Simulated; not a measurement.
# GdB₂: what the fields show

The calculation's input:

```
crystal:
  lattice:
    - [3.3020300589, 0.0, 0.0]
    - [-1.6510150294, 2.859641915, 0.0]
    - [0.0, 0.0, 3.946017]
  atoms:
    - { symbol: Gd, position: [0.0, 0.0, 0.0], spin: 7.0 }
    - { symbol: B, position: [0.3333333333, 0.6666666667, 0.5] }
    - { symbol: B, position: [0.6666666667, 0.3333333333, 0.5] }
hamiltonian:
  xc: pbe
  pseudopotentials: { kind: paw }
magnetization:
  spin_polarized: true
kpoints:
  mp_grid: { grid: [9, 9, 7] }
scf:
  occupations: { method: fermi_dirac, width: 0.05 }
output:
  forces: true
  stress: true
  eigenvalues: true
  write_density: true
  write_potential: true
  elf: true
  volumetric_format: npy
```

Launched as:

```sh
dft run input.yaml --threads 2 --pin off --max-ram 5120MiB --backend cpu --events-out ev --progress --plain --runs-dir out
```

Below, planes, directions and counts refer to the conventional cell (a = 3.30 Å, b = 3.30 Å, c = 3.95 Å, α = 90.00°, β = 90.00°, γ = 120.00°).

Space group P6/mmm; a structure from a database of computed crystals, not necessarily the ambient phase; spin-polarised.

These are results of an electronic-structure code, Kohn-Sham DFT of a periodic cell, PBE, built-in PAW, not measurements.

Core electrons are frozen (PAW), and the valence fields are smoothed inside the atomic spheres.

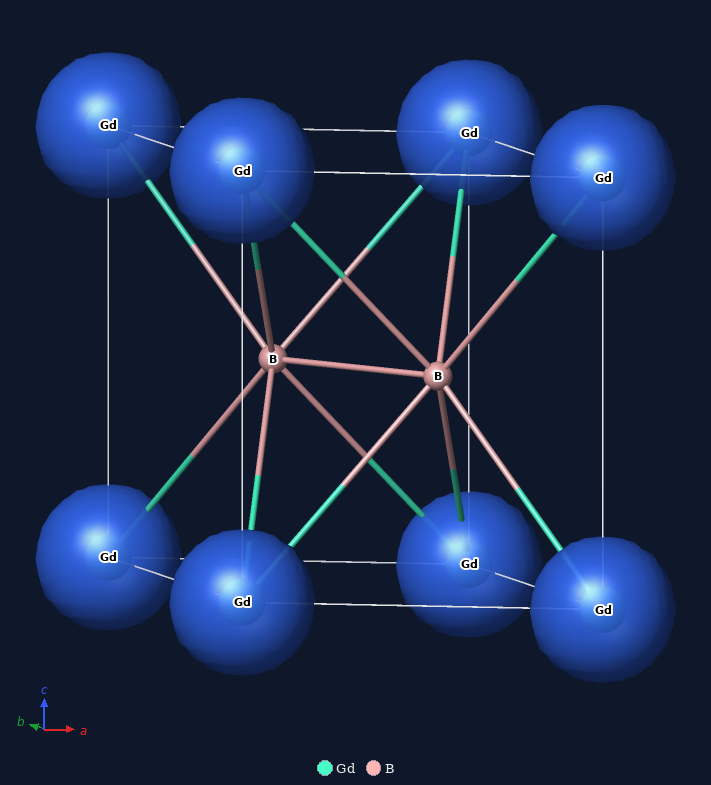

Figure 1. Isosurface of the spin density at +1.5 e/Å³ (blue), seen slightly off an axis. Sticks mark near contacts.

**Which atoms carry the moments, and with what signs?**

The spin density sits on Gd: +7.0 μB in one cell of 3 atoms: parallel moments, as they must be, since the calculation's own cell holds one magnetic site. The cell of the calculation (3 atoms) carries 7.2 μB of net spin moment.

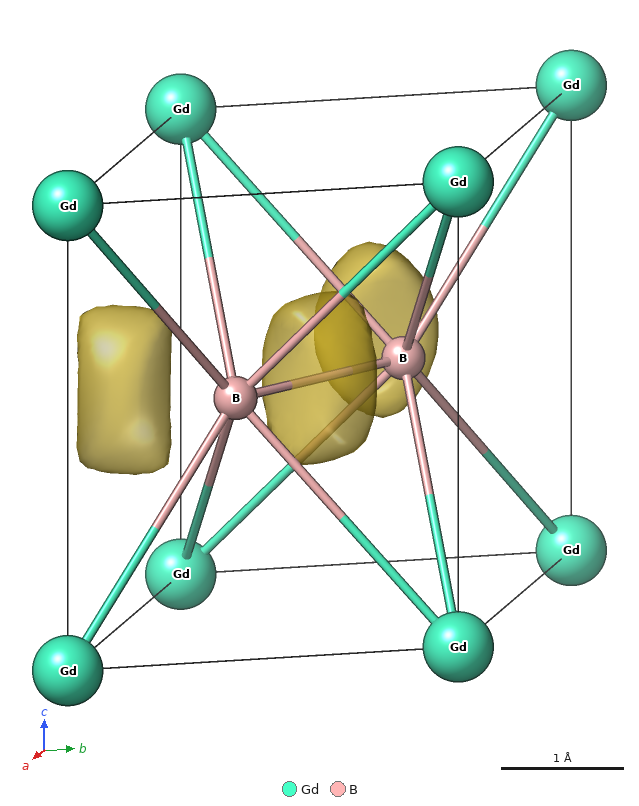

Figure 2. Isosurface of the ELF at 0.75 (yellow), seen slightly off an axis. Core shells and regions of very low density are left out. Sticks mark near contacts.

**Describe the localisation domains.**

The ELF exceeds this value in three regions between bonded B–B atoms, counted in one cell of 3 atoms. Regions shared between cells count once.


B–B (1.91 Å): the ELF peaks at about 0.90 between the atoms. Gd–B (2.74 Å): the ELF peaks at about 0.60 in the valence shell of B, 0.8 Å from its nucleus, and drops to about 0.15 between the two atoms.

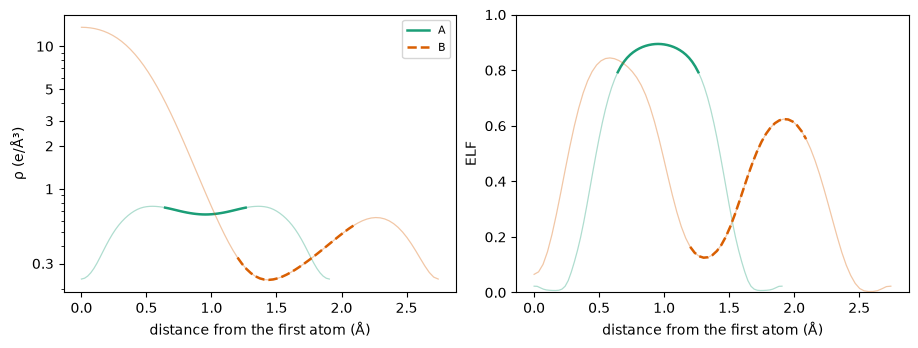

Figure 3. Valence pseudo-density and ELF along straight lines between neighbouring atoms. Thin, pale parts lie inside the atomic spheres.

**Which curve belongs to which contact (B–B and Gd–B)? The first atom named is at distance zero.**

Curve A: B–B (1.91 Å): the density is about 0.66 e/Å³ at the midpoint; the ELF peaks at about 0.90 between the atoms. Curve B: Gd–B (2.74 Å): ρ at the midpoint is about 0.24 e/Å³; the ELF peaks at about 0.60 in the valence shell of B, 0.8 Å from its nucleus, and drops to about 0.15 between the two atoms.

**Does the calculation give a band gap?**

It has no gap at the Fermi level at this level of theory.

Timing: the PBE single point behind this (3 atoms in its input) took 4.1 s of wall time on 2 threads of Arm Neoverse V1, with a peak memory of 0.39 GiB. The host was shared, and the program was a development build.
